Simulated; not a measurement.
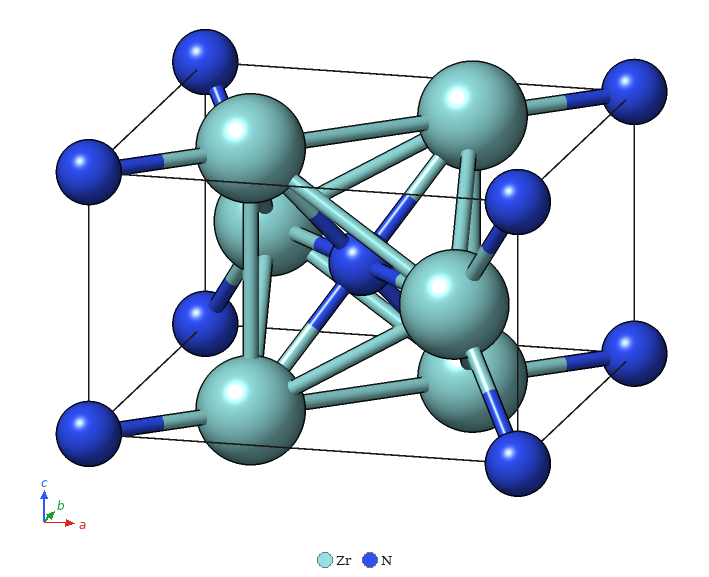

A ball-and-stick rendering, viewed slightly off an axis. One conventional unit cell is framed, with atoms on its boundary repeated. Cell: a = 5.42 Å, b = 5.42 Å, c = 3.30 Å, α = 90.00°, β = 90.00°, γ = 90.00°.

Its origin is a structure listed in the Materials Project. Earlier steps of the study may have refined or changed the cell and positions. The program was used for an electronic-structure calculation on it.

What structure is drawn here?

Answer. The structure is one of Zr₂N. Space group: P4_2/mnm (No. 136). Lattice: primitive tetragonal. With Z = 2, the cell contains 4 Zr, 2 N. Neighbours within bonding distance: Zr 14 and N 6.

Computed with an electronic-structure code, DFT r2SCAN, scalar-relativistic, plane waves, PAW. Settings: wavefunction cutoff 500 eV, k-points on an 8×8×10 grid, Gaussian smearing of 0.1 eV, no spin polarisation.

What is the band gap, if any?

Answer. No gap: in this calculation bands cross the Fermi level.

How charged are the atoms, by the Bader scheme?

Answer. Zr +1.00 e; N -2.00 e.

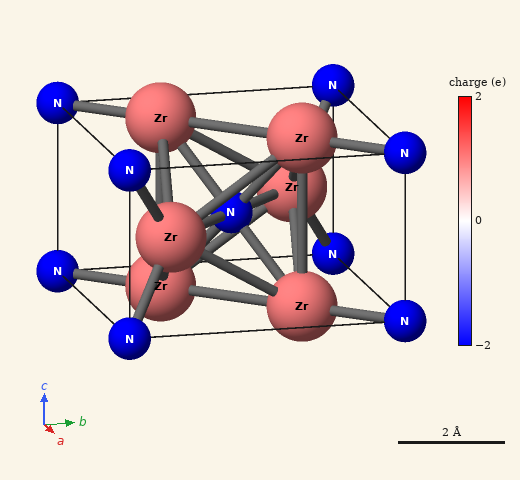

The atoms coloured by those charges. The run's cell of 6 atoms is drawn.

Are forces and stress small enough to call this relaxed?

Answer. Yes. All forces vanish to within 0.01 eV/Å. The pressure is 0.0 GPa, close to zero.

Run time: a run of the r2SCAN single point behind this (6 atoms in its input) took 2.7 min of wall time on one thread of AMD EPYC 7R43 (Zen 3), with a peak memory of 1.1 GiB. The command was `dft run input.yaml --threads 1 --pin off --max-ram 2560MiB --backend cpu --events-out ev --progress --plain --runs-dir out`. The host was shared, and the program was a development build.
